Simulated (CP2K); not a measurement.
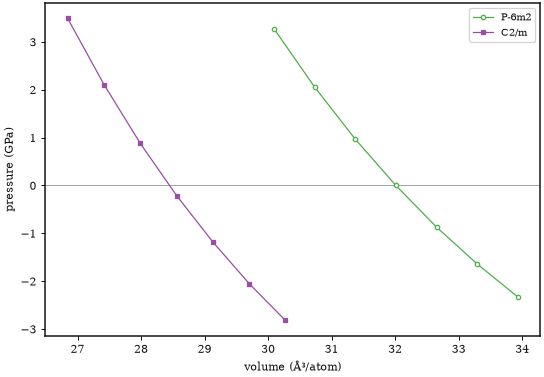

The picture above shows the pressure against volume, with one curve for each structure, for InSe.

How it was computed, with CP2K 2026.2: DFT in Gaussian orbitals with a plane-wave density, no spin polarisation; energies at scaled volumes of the given cell, shape and fractions fixed, counted from the fit's minimum, third-order Birch-Murnaghan fit. Level: PBEsol.

- occupations: Fermi–Dirac
- smearing width: 0.05 eV
- potentials: GTH PBE with UZH TZVP basis
- density cutoff: 6123 eV

Settings that differ: P-6m2: k mesh 8×8×2; C2/m: k mesh 7×7×6.

> Order the curves by fitted equilibrium volume, smallest first.

C2/m 28.443, P-6m2 32.011 Å³/atom.

> Order the curves by fitted bulk modulus, smallest first.

P-6m2 45.8, C2/m 52.5 GPa.

Caveats: the atomic fractions, and in a volume scan the shape, are frozen while scaling, which makes layered, chain and framework solids too stiff.

The computed values:

P-6m2:
| volume (Å³/atom) | pressure (GPa) |
| --- | --- |
| 30.09 | 3.28 |
| 30.73 | 2.06 |
| 31.37 | 0.97 |
| 32.01 | 0.00 |
| 32.65 | −0.87 |
| 33.29 | −1.64 |
| 33.93 | −2.33 |

C2/m:
| volume (Å³/atom) | pressure (GPa) |
| --- | --- |
| 26.85 | 3.49 |
| 27.42 | 2.11 |
| 27.99 | 0.88 |
| 28.56 | −0.21 |
| 29.13 | −1.18 |
| 29.70 | −2.05 |
| 30.27 | −2.82 |

Of two timed runs behind this (PBEsol equation of state; inputs of 4 to 8 atoms), the shorter needed 4 min of wall time and the longer 4.7 min, on 3 threads of Arm Neoverse V2. The hosts were shared with other jobs, which can slow a run.
